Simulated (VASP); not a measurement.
**From O to Se**

System: O (2 atoms in the cell).
Method of run A: Kohn-Sham DFT of a periodic cell, PBEsol, VASP PAW PBE potentials, recommended, no spin polarisation (VASP 6.6.1).
System of run B: Se (2 atoms in the cell).

On run A: The structure derives from a Materials Project entry. On run B: The structure derives from a Materials Project entry. It belongs to a series of runs on one base structure; here: a random strain and shift of atoms, as far as a chosen symmetry allows. 

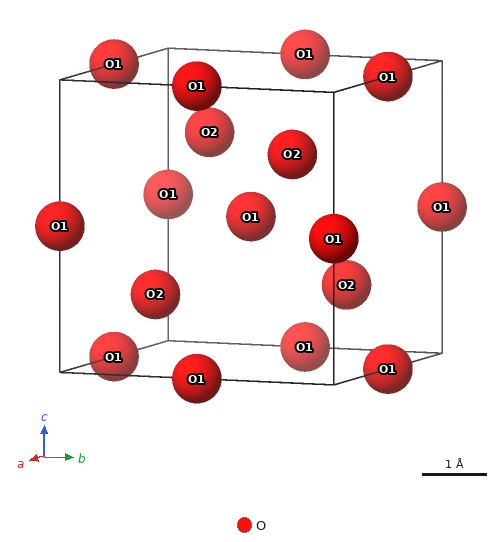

**Figure 1.** The input geometry (ball-and-stick view of the cell 4 times as large as that of the calculation, set on its symmetry axes, seen slightly off an axis; atoms are numbered from 1 in the order of the input).

### INCAR, run A
```
ALGO = Fast
EDIFF = 1E-6
ENCUT = 520
GGA = PS
ISIF = 2
ISMEAR = 0
LASPH = True
LCHARG = True
LELF = True
LREAL = False
LVHAR = True
LWAVE = False
NBANDS = 13
NELM = 100
PREC = Accurate
SIGMA = 0.1
```

### KPOINTS, run A
```
k-points
0
Gamma
  16 16 16
```

### POSCAR, run A
```
O
1.0
    0.0000000000      2.3259506865      2.3259506865
    2.3259506865      0.0000000000      2.3259506865
    2.3259506865      2.3259506865      0.0000000000
O
2
Direct
    0.5000000000      0.5000000000      0.5000000000
    0.7500000000      0.7500000000      0.7500000000
```

Launched with:
```bash
cat potpaw_PBE.64/O/POTCAR > POTCAR
mpirun -np 1 vasp_std > vasp.out
```

Hardware: 1 thread of Intel Xeon @ 2.50GHz (Skylake/Cascade Lake), 64 GiB of memory available, shared host.

### OSZICAR and lines of OUTCAR (run A)
```
N       E                     dE             d eps       ncg     rms          rms(c)
DAV:   1     0.452065497039E+02    0.45207E+02   -0.67720E+03  3850   0.853E+02
DAV:   2    -0.473565689260E+01   -0.49942E+02   -0.47432E+02  4702   0.186E+02
DAV:   3    -0.647009386650E+01   -0.17344E+01   -0.17237E+01  4640   0.327E+01
DAV:   4    -0.647649627063E+01   -0.64024E-02   -0.64022E-02  4620   0.233E+00
DAV:   5    -0.647652322210E+01   -0.26951E-04   -0.26951E-04  4875   0.136E-01    0.120E+00
RMM:   6    -0.645406848693E+01    0.22455E-01   -0.34340E-02  3904   0.148E+00    0.490E-01
RMM:   7    -0.645319680158E+01    0.87169E-03   -0.13289E-02  4230   0.103E+00    0.162E-01
RMM:   8    -0.645355531362E+01   -0.35851E-03   -0.12307E-03  4403   0.292E-01    0.550E-02
RMM:   9    -0.645349805208E+01    0.57262E-04   -0.17650E-04  4576   0.112E-01    0.850E-03
RMM:  10    -0.645350877040E+01   -0.10718E-04   -0.37959E-05  4391   0.605E-02    0.135E-02
RMM:  11    -0.645350460803E+01    0.41624E-05   -0.66005E-06  4618   0.208E-02    0.267E-03
RMM:  12    -0.645350471589E+01   -0.10785E-06   -0.10020E-06  2943   0.899E-03
   1 F= -.64535047E+01 E0= -.64499287E+01  d E =-.715204E-02
[... from OUTCAR:]
  free energy    TOTEN  =        -6.45350472 eV
  energy without entropy =       -6.44635268  energy(sigma->0) =       -6.44992870
 E-fermi :  -1.3249     XC(G=0):  -9.3992     alpha+bet : -5.9510
  free  energy   TOTEN  =        -6.4535047159 eV
  energy  without entropy=       -6.4463526796  energy(sigma->0) =       -6.44992870
```

The input of run B differs as follows (lines with − go, lines with + come):
```diff
+LCHARG = False
-LCHARG = True
-LELF = True
-LVHAR = True
-k-points
+Automatic mesh
-  16 16 16
+  12 12 12
-O
+Se
-    0.0000000000      2.3259506865      2.3259506865
-    2.3259506865      0.0000000000      2.3259506865
-    2.3259506865      2.3259506865      0.0000000000
-O
+    0.3750679884      2.9280932741      2.9280932741
+    3.3031612625      0.0000000000      3.3031612625
+    3.3031612625      3.3031612625      0.0000000000
+Se
-    0.5000000000      0.5000000000      0.5000000000
-    0.7500000000      0.7500000000      0.7500000000
+    0.4916876632      0.5027707789      0.5027707789
+    0.7583123368      0.7472292211      0.7472292211
```

What does this change do to the results?

The total energies belong to different systems, so their difference says nothing on which is more stable or more accurate. The pressure goes from −17.85 to 2.03 GPa. The largest force goes from 0.000 to 1.121 eV/Å. The volume per atom goes from 12.58 to 29.90 Å³. The SCF takes 11 iterations against 12. The irreducible k-points go from 145 to 189. The plane waves at Γ go from 700.0 to 1625.0. On the same kind of shared host run B took about 4.4 times as long.

### OSZICAR and lines of OUTCAR (run B)
```
N       E                     dE             d eps       ncg     rms          rms(c)
DAV:   1     0.547866964995E+02    0.54787E+02   -0.48594E+03  4914   0.756E+02
DAV:   2    -0.331536245412E+01   -0.58102E+02   -0.55086E+02  6762   0.131E+02
DAV:   3    -0.695293702232E+01   -0.36376E+01   -0.36054E+01  6259   0.364E+01
DAV:   4    -0.698268192947E+01   -0.29745E-01   -0.29735E-01  5800   0.385E+00
DAV:   5    -0.698289125768E+01   -0.20933E-03   -0.20932E-03  6332   0.325E-01    0.617E+00
RMM:   6    -0.696358878086E+01    0.19302E-01   -0.57532E-03  4930   0.441E-01    0.370E+00
RMM:   7    -0.695486895718E+01    0.87198E-02   -0.14473E-02  5131   0.745E-01    0.798E-02
RMM:   8    -0.695517887824E+01   -0.30992E-03   -0.10088E-03  5403   0.242E-01    0.280E-02
RMM:   9    -0.695523207318E+01   -0.53195E-04   -0.16386E-04  5823   0.974E-02    0.184E-02
RMM:  10    -0.695524429254E+01   -0.12219E-04   -0.30185E-05  5619   0.399E-02    0.507E-03
RMM:  11    -0.695524496178E+01   -0.66924E-06   -0.63416E-06  6041   0.180E-02
   1 F= -.69552450E+01 E0= -.69531051E+01  d E =-.427970E-02
[... from OUTCAR:]
  free energy    TOTEN  =        -6.95524496 eV
  energy without entropy =       -6.95096526  energy(sigma->0) =       -6.95310511
 E-fermi :   2.5247     XC(G=0):  -8.5089     alpha+bet : -7.1807
  free  energy   TOTEN  =        -6.9552449618 eV
  energy  without entropy=       -6.9509652575  energy(sigma->0) =       -6.95310511
```

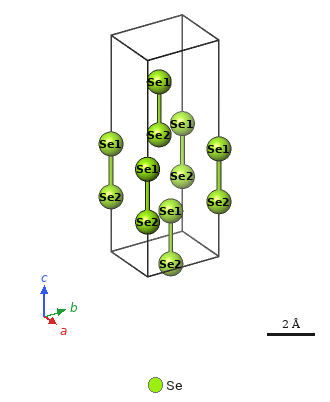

**Figure 2.** The input structure of run B (ball-and-stick view of the cell 3 times as large as that of the calculation, set on its symmetry axes, seen slightly off an axis; atoms are numbered from 1 in the order of the input).

### The two runs side by side

```csv
quantity,run A,run B
outcome,converged,converged
free energy per atom (eV),−3.2268,−3.4776
"energy per atom, smearing taken to zero (eV)",−3.2250,−3.4766
gap on the mesh (eV),0.00,0.00
pressure (GPa),−17.85,2.03
volume per atom (Å³),12.58,29.90
largest force (eV/Å),0.000,1.121
SCF iterations,12,11
irreducible k-points,145,189
plane waves at Γ,700,1625
```

For run A: The cell is under a tension of 17.8 GPa at this level, so it is not at its equilibrium volume.

Of two timed runs behind this (PBEsol single point; inputs of 2 atoms), the shorter took 20 s of wall time and the longer 89 s, on one MPI rank of Intel Xeon Platinum 8259CL (Skylake/Cascade Lake). The machines were shared with other jobs.
